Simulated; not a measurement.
**Rh: a changed input and its effect**

System: Rh (1 atom in the cell).
Method of the first run: DFT, PBE, plane waves, PAW, Ueff = 6 eV on Rh d, no spin polarisation.

The structure derives from an entry of the Crystallography Open Database. Text and figures count atoms from 1; the logs count them from 0 in places.

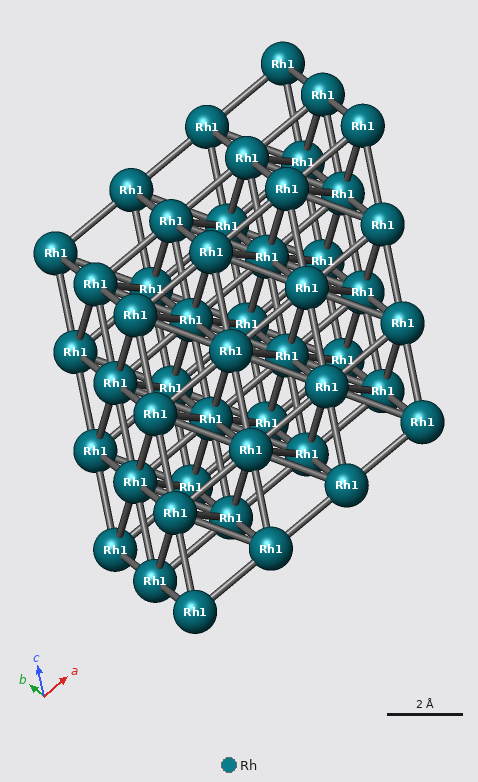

Fig. 1: The starting structure (ball-and-stick view of the reduced cell, repeated 3 × 2 × 3, seen slightly off an axis; atoms are numbered from 1 in the order of the input). An atom can appear more than once, as a periodic image. Near neighbours in the periodic cell (some may lie outside the picture): Rh has 12 Rh at 2.66 to 2.73 Å.

**The input, the first run**
```yaml
crystal:
  lattice:
    - [0.0038958776, 1.9064315049, 1.9056561824]
    - [1.9591261827, 0.0195123525, 1.8900397075]
    - [1.9662989373, 1.8979877846, 0.012339598]
  atoms:
    - { symbol: Rh, position: [0.0, 0.0, 0.0] }
  symmetry: { detect: false }
basis:
  ecutwfc: 420
kpoints:
  mp_grid: { grid: [16, 16, 16], shift: [0.5, 0.5, 0.5] }
hamiltonian:
  xc: pbe
  hubbard: { sites: [{ species: Rh, l: d, u_eff: 6.0 }], double_counting: amf }
scf:
  occupations: { method: gaussian, width: 0.15 }
output:
  forces: true
  eigenvalues: true
  stress: true
relax:
  adjacent_minimum: "off"
  f_tol: 0.01
  max_steps: 80
  cell: { stress_tol: 0.1 }
```

Launched with:
```bash
dft run input.yaml --threads 2 --pin off --max-ram 5120MiB --backend cpu --events-out ev --progress --plain --runs-dir out
```

Hardware: 2 threads of Intel Xeon @ 2.70GHz, 189 GiB of memory available, shared host.

**Output, shortened to warnings, some set-up lines, iterations and results (the first run)**
```
Basis set: ecut = 420 eV, 279 PW (Γ), exchange–correlation on 40×40×40 points (8 copies of the dense FFT grid, shifted against one another)
Symmetry: 1 space group operations
k-points: 2048 of 4096 (time reversal used)
Initial density: superposition of atomic densities (chi_scale 0.1, normalization cell)
[...]
SCF iter   1: F=—  HF=-6403.374423 eV  |F-HF|=—  |Δ(HF+E_count)|=         —  Δρ=1.15e-1  dr2=1.71e0  ethr=3.10e-3  ⟨swp⟩=4.7  Hψ=142731  notcnv=0
SCF iter   2: F=—  HF=-6402.979407 eV  |F-HF|=—  |Δ(HF+E_count)|=   3.95e-1  Δρ=5.09e-2  dr2=1.69e-1  ethr=3.10e-3  ⟨swp⟩=2.0  Hψ=67294  notcnv=0  defer=264
SCF iter   3: F=—  HF=-6402.951348 eV  |F-HF|=—  |Δ(HF+E_count)|=   2.81e-2  Δρ=2.66e-2  dr2=1.72e-2  ethr=9.96e-4  ⟨swp⟩=2.6  Hψ=52303  notcnv=0  defer=261
SCF iter   4: F=—  HF=-6403.012411 eV  |F-HF|=—  |Δ(HF+E_count)|=   6.11e-2  Δρ=6.69e-3  dr2=1.18e-3  ethr=1.01e-4  ⟨swp⟩=2.0  Hψ=43235  notcnv=0  defer=254
SCF iter   5: F=—  HF=-6403.016006 eV  |F-HF|=—  |Δ(HF+E_count)|=   3.60e-3  Δρ=1.03e-3  dr2=1.03e-4  ethr=6.94e-6  ⟨swp⟩=1.8  Hψ=50394  notcnv=0  defer=241
[... 32 lines ...]
SCF iter   5: F=—  HF=-6403.028506 eV  |F-HF|=—  |Δ(HF+E_count)|=   6.26e-9  Δρ=5.75e-6  dr2=1.30e-9  ethr=3.96e-11  ⟨swp⟩=2.0  Hψ=35706  notcnv=0
SCF iter   6: F=—  HF=-6403.028506 eV  |F-HF|=—  |Δ(HF+E_count)|=   3.50e-9  Δρ=1.19e-6  dr2=4.85e-11  ethr=7.65e-12  ⟨swp⟩=2.2  Hψ=43077  notcnv=0
SCF iter   7: F=-6403.028506 eV  HF=-6403.028506 eV  |F-HF|=6.37e-12  |Δ(HF+E_count)|=  1.96e-10  Δρ=3.51e-7  dr2=3.85e-12  ethr=1.00e-12  ⟨swp⟩=4.0  Hψ=79359  notcnv=0
SCF 5 converged in 7 iterations: F = -6403.028506 eV  dr2 = 3.85e-12
relax step   5: F+E_penalty+E_count = -6403.02850571 eV  Δ(F+E_penalty+E_count) = -1.455e-4 eV  max|allowed force component| = 0.000e0 eV/Å  Δτ_max = 0.0000 Å  P = -0.002 GPa …
basis re-selected at this cell: Δ(F+E_penalty+E_count) = -1.455e-4 eV, ΔP = +0.001 GPa vs the last step (what re-selecting the basis moved, of the pressure what is left beyond the Pulay correction that the steps carried, after the strain that the cell walked since its last selection, with what the …
SCF converged after 7 iterations
Free energy (F): -6403.028506 eV
Harris-Foulkes:  -6403.028506 eV  (|F-HF|=6.37e-12)
Internal energy: -6403.017379 eV  (E = F + TS)
E sigma→0 (E₀):  -6403.022942 eV
Entropy (-TS):   -0.011127 eV (-11.127 meV/atom)
Fermi energy:    21.507880 eV
--- Per-component energies (eV) ---
  E_band       = -99.834070
  E_kinetic    = 572.373107
  E_local      = -1604.086548  (includes V_loc(G=0)·N_el)
  E_nonlocal   = 354.588648
  E_hartree    = 563.527477
  E_xc         = -221.614749
  E_vxc        = -278.175416  (∫ρ·V_xc dr)
  E_hubbard    = -0.287703  (on-site DFT+U / exact-exchange correction)
  E_vhub       = -0.575407  (the Hubbard potential's part of the band-sum identity)
  E_paw        = -3586.868682  (= ΣΔE_a)
  E_vpaw       = -271.014238  (= ΣTr[D̂ρ^β])
  E_aug_tail   = 0.000847  (compensation charges beyond the density's cutoff)
  E_ewald      = -2480.649775
  E_smearing   = -0.011127  (= −TS)
  E_closure    = 0.000000  (closes the sum)
  Σ components = -6403.028506   (vs F -6403.028506, Δ=0.00e0)
DFT+U double counting: amf (around mean field; hamiltonian.hubbard.double_counting)
--- Forces (eV/Å), atoms counted from 1 ---
  atom   1  Rh     0.00000001    -0.00000002     0.00000000
  max |Σ_I F_I| component: 2.48e-8 eV/Å
--- Stress (GPa, compression-positive) ---
       -0.013557       0.003229      -0.002438
        0.003229       0.004347       0.009250
       -0.002438       0.009251       0.004169
  P = ⅓ Tr σ = -0.0017 GPa (-0.017 kbar)
Occupation matrices written to [file]
--- Relaxed structure (4 steps of the walk, 4 accepted, 1 SCFs on fresh bases) ---
  F+E_penalty+E_count = -6403.02850571 eV   max|allowed force component| = 0.000e0 eV/Å   (the final SCF, on the basis selected at the relaxed cell)
  cell:  # Å, volume = 14.2194 Å³
    - [0.0009454797637944343, 1.9232455451285224, 1.9232485179491086]
    - [1.923464872698395, 0.0008931830640982862, 1.923326507321195]
    - [1.9234316041003179, 1.9232883914909633, 0.0009323424806236338]
  atoms:
[...]
```

The input of the second run differs as follows (lines with − go, lines with + come):
```diff
-  symmetry: { detect: false }
-  mp_grid: { grid: [16, 16, 16], shift: [0.5, 0.5, 0.5] }
+  mp_grid: { grid: [16, 16, 16] }
-  hubbard: { sites: [{ species: Rh, l: d, u_eff: 6.0 }], double_counting: amf }
+  write_density: true
+  write_potential: true
+  elf: true
+  volumetric_format: npy
```

What does this change do to the results?

The total energies belong to different models, so their difference says nothing on which is more stable or more accurate. The volume per atom goes from 14.22 to 14.05 Å³. The SCF takes 23 iterations over all geometry steps against 32. The irreducible k-points go from 2048 to 2052. On the same kind of shared host the second run took about 0.38 times as long. The two runs start from different initial densities, which also moves the count.

**Output, shortened to warnings, some set-up lines, iterations and results (the second run)**
```
Basis set: ecut = 420 eV, 279 PW (Γ), exchange–correlation on 40×40×40 points (8 copies of the dense FFT grid, shifted against one another)
Symmetry: 2 space group operations
k-points: 2052 of 4096
Initial density: superposition of atomic densities (neutral atoms: chi_scale 0, normalization atom), corrected by the library's trained network
[...]
SCF iter   1: F=—  HF=-6402.885808 eV  |F-HF|=—  |Δ(HF+E_count)|=         —  Δρ=3.21e-3  dr2=3.75e-4  ethr=1.77e-3  ⟨swp⟩=4.7  Hψ=145389  notcnv=0
SCF iter   2: F=—  HF=-6402.885932 eV  |F-HF|=—  |Δ(HF+E_count)|=   1.25e-4  Δρ=1.58e-3  dr2=7.08e-5  ethr=2.21e-6  ⟨swp⟩=2.8  Hψ=60332  notcnv=0
SCF iter   3: F=—  HF=-6402.885945 eV  |F-HF|=—  |Δ(HF+E_count)|=   1.32e-5  Δρ=7.65e-4  dr2=1.50e-5  ethr=4.16e-7  ⟨swp⟩=2.1  Hψ=36695  notcnv=0
SCF iter   4: F=—  HF=-6402.885956 eV  |F-HF|=—  |Δ(HF+E_count)|=   1.11e-5  Δρ=7.21e-5  dr2=1.93e-7  ethr=8.84e-8  ⟨swp⟩=2.4  Hψ=39305  notcnv=0
SCF iter   5: F=-6402.885957 eV  HF=-6402.885957 eV  |F-HF|=2.25e-9  |Δ(HF+E_count)|=   1.87e-7  Δρ=2.06e-5  dr2=1.39e-8  ethr=1.14e-9  ⟨swp⟩=2.3  Hψ=38724  notcnv=0
[... 23 lines ...]
SCF iter   3: F=—  HF=-6402.896811 eV  |F-HF|=—  |Δ(HF+E_count)|=   3.39e-6  Δρ=3.32e-5  dr2=1.20e-8  ethr=3.69e-10  ⟨swp⟩=2.4  Hψ=36214  notcnv=0
SCF iter   4: F=—  HF=-6402.896811 eV  |F-HF|=—  |Δ(HF+E_count)|=   2.82e-7  Δρ=6.84e-6  dr2=6.97e-10  ethr=7.04e-11  ⟨swp⟩=2.4  Hψ=39397  notcnv=0
SCF iter   5: F=-6402.896812 eV  HF=-6402.896812 eV  |F-HF|=1.65e-10  |Δ(HF+E_count)|=   1.19e-8  Δρ=9.28e-7  dr2=1.45e-11  ethr=1.00e-12  ⟨swp⟩=4.1  Hψ=125798  notcnv=0
SCF 5 converged in 5 iterations: F = -6402.896812 eV  dr2 = 1.45e-11
relax step   5: F+E_penalty+E_count = -6402.89681151 eV  Δ(F+E_penalty+E_count) = -2.296e-5 eV  max|allowed force component| = 0.000e0 eV/Å  Δτ_max = 0.0000 Å  P = -0.001 GPa …
basis re-selected at this cell: Δ(F+E_penalty+E_count) = -2.296e-5 eV, ΔP = +0.001 GPa vs the last step (what re-selecting the basis moved, of the pressure what is left beyond the Pulay correction that the steps carried, after the strain that the cell walked since its last selection, with what the …
SCF converged after 5 iterations
Free energy (F): -6402.896812 eV
Harris-Foulkes:  -6402.896812 eV  (|F-HF|=1.65e-10)
Internal energy: -6402.879853 eV  (E = F + TS)
E sigma→0 (E₀):  -6402.888332 eV
Entropy (-TS):   -0.016958 eV (-16.958 meV/atom)
Fermi energy:    21.764438 eV
--- Per-component energies (eV) ---
  E_band       = -94.361803
  E_kinetic    = 572.814715
  E_local      = -1590.228813  (includes V_loc(G=0)·N_el)
  E_nonlocal   = 354.560353
  E_hartree    = 558.949180
  E_xc         = -221.758734
  E_vxc        = -278.378374  (∫ρ·V_xc dr)
  E_paw        = -3586.866813  (= ΣΔE_a)
  E_vpaw       = -271.028994  (= ΣTr[D̂ρ^β])
  E_aug_tail   = 0.000886  (compensation charges beyond the density's cutoff)
  E_ewald      = -2490.350627
  E_smearing   = -0.016958  (= −TS)
  E_closure    = 0.000000  (closes the sum)
  Σ components = -6402.896812   (vs F -6402.896812, Δ=0.00e0)
--- Forces (eV/Å), atoms counted from 1 ---
  atom   1  Rh     0.00000000     0.00000000     0.00000000
  max |Σ_I F_I| component: 0.00e0 eV/Å
--- Stress (GPa, compression-positive) ---
       -0.006370      -0.000048       0.000071
       -0.000048       0.001693      -0.000589
        0.000071      -0.000589       0.001830
  P = ⅓ Tr σ = -0.0009 GPa (-0.009 kbar)
--- Relaxed structure (4 steps of the walk, 4 accepted, 1 SCFs on fresh bases) ---
  F+E_penalty+E_count = -6402.89681151 eV   max|allowed force component| = 0.000e0 eV/Å   (the final SCF, on the basis selected at the relaxed cell)
  cell:  # Å, volume = 14.0539 Å³
    - [-4.702552025711258e-8, 1.915362715634658, 1.9153615428222195]
    - [1.9154277839141316, 3.1985761126656492e-6, 1.9153581711867083]
    - [1.9154285232203365, 1.915359833436289, 2.6928198246251728e-6]
  atoms:
    - { symbol: Rh, position: [0.0, 0.0, 0.0] }
```

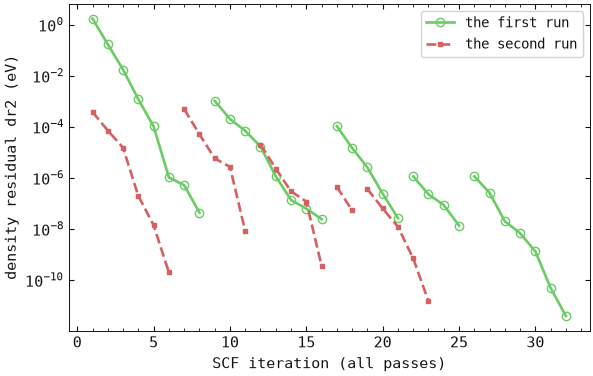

Fig. 2: Convergence of the two runs: density residual dr2 against the SCF iteration. A break in a curve parts two SCF passes. The first run takes 32 iterations in all, and the second run takes 23.

**The two runs side by side**

```csv
quantity,the first run,the second run
outcome,converged,converged
free energy per atom (eV),−6403.0285,−6402.8968
"energy per atom, smearing taken to zero (eV)",−6403.0229,−6402.8883
gap on the mesh (eV),0.00,0.00
pressure (GPa),0.00,0.00
volume per atom (Å³),14.22,14.05
largest force (eV/Å),0.000,0.000
SCF iterations,32,23
irreducible k-points,2048,2052
wall time (shared host),2.4 min,56 s
```
